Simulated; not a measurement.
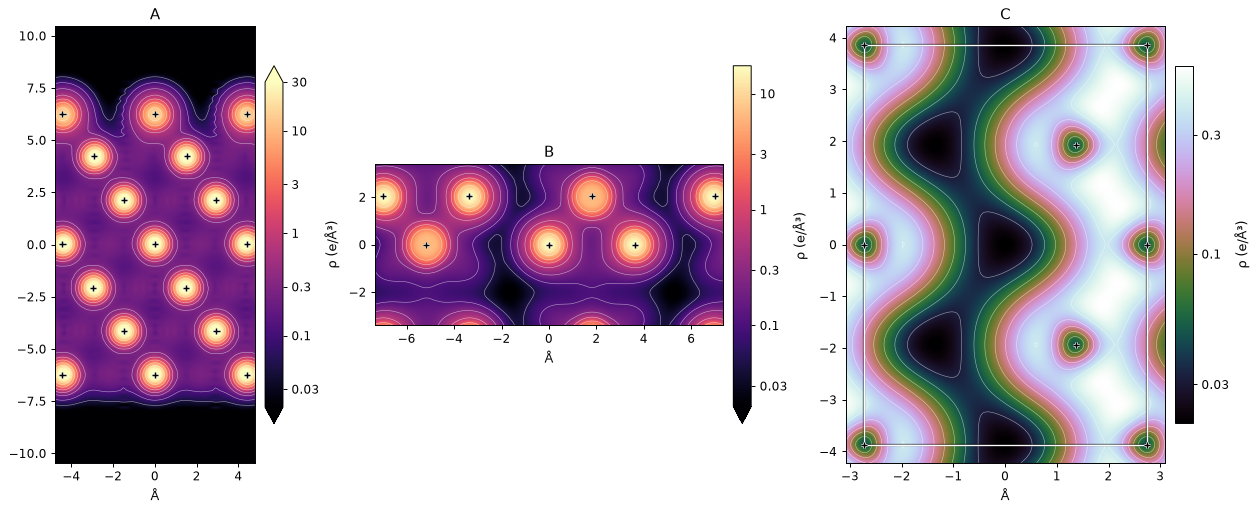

The valence pseudo-density of 3 systems, each on a plane through atoms (crosses mark nuclei in the plane).

These are results of an electronic-structure code, DFT PBE, scalar-relativistic, plane waves, PAW, not measurements.

System 1: Cu₁₈Te (slab), the (100) plane of the calculation cell, a cut from vacuum to vacuum. Computed without spin polarisation.

```xyz
19
Lattice="3.8343 2.2137 0.0000 0.0000 4.4275 0.0000 0.0000 0.0000 28.4356" Properties=species:S:1:pos:R:3 pbc="T T T"
Cu    0.0000    0.0000    8.9882
Cu    1.2781    2.2137    8.9908
Cu    2.5562    4.4275    8.9908
Cu    1.2798    0.7389   11.0740
Cu    2.5545    2.9526   11.0740
Cu    0.0000    2.9497   11.0740
Cu    2.5567    1.4761   13.1660
Cu    0.0000    1.4752   13.1660
Cu    1.2776    3.6898   13.1660
Cu    0.0000    0.0000   15.2713
Cu    1.2781    2.2137   15.2603
Cu    2.5562    4.4275   15.2603
Cu    1.2837    0.7412   17.3670
Cu    2.5506    2.9549   17.3670
Cu    0.0000    2.9451   17.3670
Cu    2.5098    1.4490   19.4639
Cu    0.0000    1.5294   19.4639
Cu    1.3245    3.6627   19.4639
Te    0.0000    0.0000   21.4822
```

System 2: Te₂Mo, the (110) plane of the conventional cell. Space group P6₃/mmc; computed pressure about 2 GPa in this cell; computed without spin polarisation.

```
CELL_PARAMETERS angstrom
3.51900 0.00000 0.00000
-1.75950 3.04754 0.00000
0.00000 0.00000 13.96400
ATOMIC_POSITIONS crystal
Te 0.33333 0.66667 0.62007
Te 0.66667 0.33333 0.12007
Te 0.33333 0.66667 0.87993
Te 0.66667 0.33333 0.37993
Mo 0.33333 0.66667 0.25000
Mo 0.66667 0.33333 0.75000
```

System 3: Si, the (011) plane of the conventional cell. Space group Fd-3m; a generated structure, not necessarily the stable one.

```yaml
crystal:
  lattice:
    - [5.47022, 0.00000, 0.00000]
    - [0.00000, 5.47022, 0.00000]
    - [0.00000, 0.00000, 5.47022]
  atoms:
    - { symbol: Si, position: [0.50000, 0.00000, 0.00000] }
    - { symbol: Si, position: [0.00000, 0.50000, 0.00000] }
    - { symbol: Si, position: [0.00000, 0.00000, 0.50000] }
    - { symbol: Si, position: [0.50000, 0.50000, 0.50000] }
    - { symbol: Si, position: [0.75000, 0.25000, 0.25000] }
    - { symbol: Si, position: [0.25000, 0.75000, 0.25000] }
    - { symbol: Si, position: [0.25000, 0.25000, 0.75000] }
    - { symbol: Si, position: [0.75000, 0.75000, 0.75000] }
```

Which map belongs to which system?

Panel A is system 1, Cu₁₈Te: the plane holds Cu and Te. Cu–Te (2.53 Å): ρ at the midpoint is about 0.45 e/Å³. Panel B is system 2, Te₂Mo: the plane holds Te and Mo. Te–Mo (2.72 Å): the density is about 0.45 e/Å³ at the midpoint. Panel C is system 3, Si: the plane holds Si. Si–Si (2.37 Å): ρ is about 0.56 e/Å³ halfway.

Wall-clock times: PBE cell relaxation (2 atoms), 2.4 s on 4 threads of Intel Xeon Platinum 8375C (Ice Lake); PBE relaxation (2 runs, 6 to 19 atoms), 8.3 s to 2.8 min each on 4 to 8 threads of Intel Xeon Platinum 8488C (Sapphire Rapids). Launch command of the longest: `dft run input.yaml --threads 4 --pin off --max-ram 10240MiB --backend cpu --events-out ev --progress --plain --runs-dir out`. Each time covers all that its run computed. The hosts were shared with other jobs. The program was a development build.
